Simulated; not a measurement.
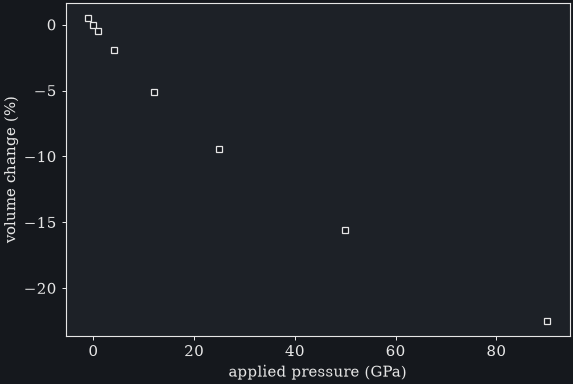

The plot gives the computed volume change against applied pressure for AlRu, space group Pm-3m (No. 221).

Structure:
```yaml
crystal:
  lattice:
    - [3.00420, 0.00000, 0.00000]
    - [0.00000, 3.00420, 0.00000]
    - [0.00000, 0.00000, 3.00420]
  atoms:
    - { symbol: Al, position: [0.00000, 0.00000, 0.00000] }
    - { symbol: Ru, position: [0.50000, 0.50000, 0.50000] }
```

Computed with an electronic-structure code: volume, enthalpy and cell of a crystal along a series of hydrostatic pressures at zero temperature, keeping its symmetry; changes are against the given cell; the k mesh follows the cell and the gap; plane waves with PAW datasets, Γ-centred k mesh; energies extrapolated to zero smearing. Level: PBE, no spin polarisation.

- wave cutoff: 420 eV
- occupations: Gaussian
- k mesh at zero pressure: 14×14×14
- smearing width at zero pressure: 0.1 eV

From this curve and the settings, what does the calculation give for the change of a and enthalpy change at the same points?

The change of a falls from 0.16 % at applied pressure −1 GPa to −8.14 % at 90 GPa. The enthalpy change rises from −0.08 eV/atom at applied pressure −1 GPa to 6.58 eV/atom at 90 GPa.

| applied pressure (GPa) | change of a (%) | enthalpy change (eV/atom) |
| --- | --- | --- |
| −1 | 0.16 | −0.08 |
| 0 | 0.00 | 0.00 |
| 1 | −0.17 | 0.08 |
| 4 | −0.64 | 0.34 |
| 12 | −1.73 | 0.99 |
| 25 | −3.25 | 2.01 |
| 50 | −5.50 | 3.85 |
| 90 | −8.14 | 6.58 |

Limits of the calculation: far from the equilibrium volume.

Time and hardware: 8 timed runs behind this (inputs of 2 atoms) took 4.4 to 12 s of wall time each (median 8.4 s), on one thread of AMD EPYC 7R43 (Zen 3) or Arm Neoverse V2. For example: PBE cell relaxation, 12 s. Launch command: `dft run input.yaml --threads 1 --pin off --max-ram 2560MiB --backend cpu --events-out ev --progress --plain --runs-dir out`. The hosts were shared, so the times are rough. The program was a development build.
